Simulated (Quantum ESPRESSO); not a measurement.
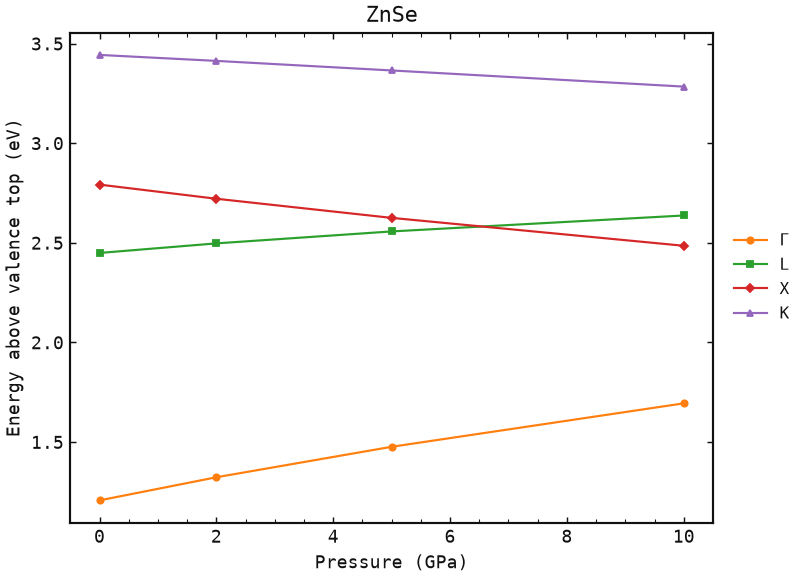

Lowest conduction level at each named k point, counted from the valence-band top at Γ.

System: zincblende ZnSe, space group F-43m, 2 atoms in the primitive cell. Cell and atoms are relaxed at each pressure; at 0 GPa, cubic a = 5.634 Å. Quantum ESPRESSO 7.5; PBEsol, SSSP 1.3 efficiency PBE, no spin polarisation, no spin-orbit coupling, 8×8×8 k mesh, 857 eV cutoff, Fermi-Dirac smearing of 0.05 eV.

How does each level move from 0 GPa to 10 GPa?

Γ rises by 0.48 eV, L rises by 0.19 eV, X falls by 0.30 eV and K falls by 0.16 eV.

Which of these conduction levels is lowest, and does that change?

The lowest is the one at Γ, over the whole range, so among these points the gap stays direct.

What are the pressure coefficients?

Straight lines through the points have slopes of +48 at Γ, +19 at L, −30 at X and −16 at K (meV per GPa).

The values:
```csv
pressure,Γ (eV),L (eV),X (eV),K (eV),volume (Å³/atom)
0 GPa,1.21,2.45,2.79,3.44,22.35
2 GPa,1.32,2.50,2.72,3.41,21.71
5 GPa,1.48,2.56,2.62,3.37,20.91
10 GPa,1.69,2.64,2.49,3.28,19.86
```

The potentials were made for another functional. Spin-orbit coupling is left out, which matters for Se. LDA, GGA and most meta-GGA functionals understate gaps.

Cost: 4 timed runs behind this (PBEsol cell relaxation; inputs of 2 atoms) needed 2.5 to 3.2 min of wall time each, on one thread of Arm Neoverse V2. Launch command: `OMP_NUM_THREADS=1 pw.x -in pw.in > pw.out`. The hosts were shared with other jobs, which can slow a run.
